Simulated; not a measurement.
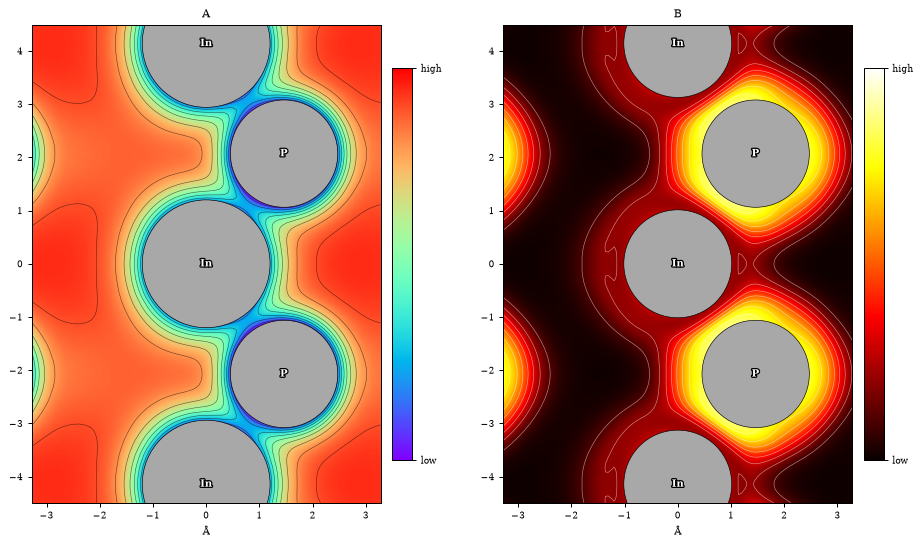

InP: 2 fields on the (101) plane of the conventional cell, with unlabelled colour scales. Grey discs cover the atomic cores.

Space group F-43m; computed pressure about 4 GPa in this cell.

Theory: DFT, PAW plane waves, PBE.

> Which field does each panel show? The fields are: electron localisation function and electrostatic potential energy of an electron.

Panel A: electrostatic potential energy of an electron (low next to the atoms, rising into the space between them). Panel B: electron localisation function. From the grid: In–P (2.54 Å): the ELF peaks at about 0.90 in the valence shell of P, 0.9 Å from its nucleus, and is about 0.55 at the midpoint.

The run behind this (2 atoms in its input) took 24 s (wall time) on one thread (processor not recorded). The program was a development build.
